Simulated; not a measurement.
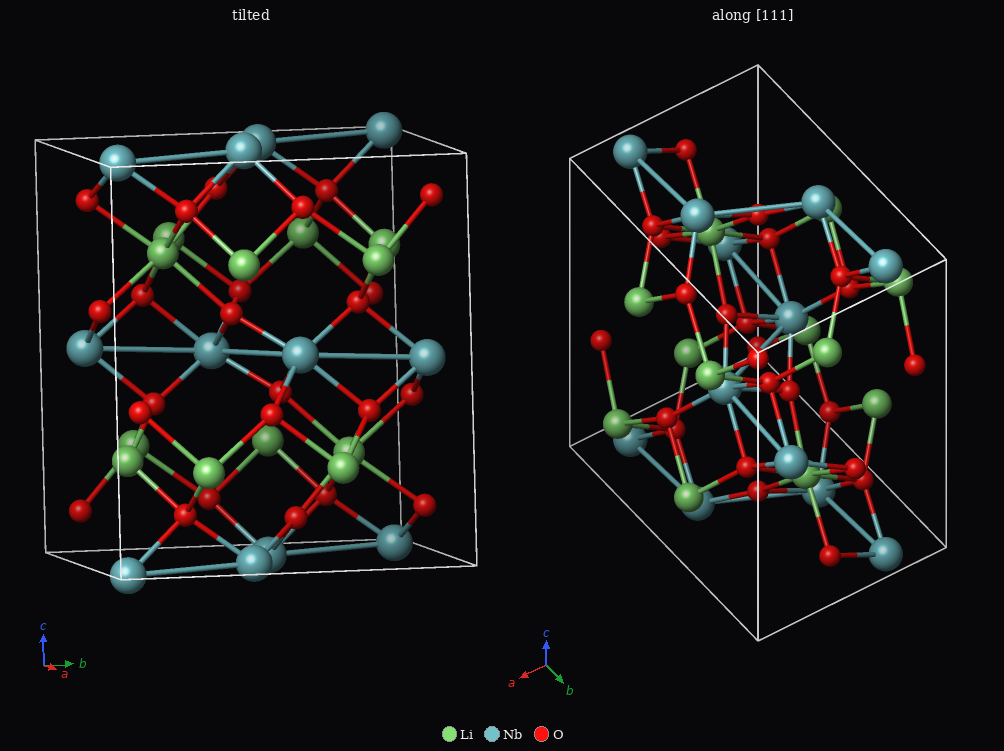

An orthographic ball-and-stick view of the structure, slightly off an axis and along [111]. The frame is the conventional unit cell; atoms at its boundary are shown with their periodic copies.

Formula: LiNbO₃. It takes space group C2/c (No. 15) on a base-centred monoclinic lattice. Counting shared atoms by their share gives 8 Li, 8 Nb, 24 O, or 40 atoms.

It goes back to a structure listed in the Materials Project. It was relaxed at fixed volume with DFT LDA, scalar-relativistic, plane waves, PAW.

Time and hardware: the LDA fixed-volume relaxation behind this needed 67 s (wall time) on 4 threads of Intel Xeon 6975P-C (Granite Rapids). Shared host; development build.
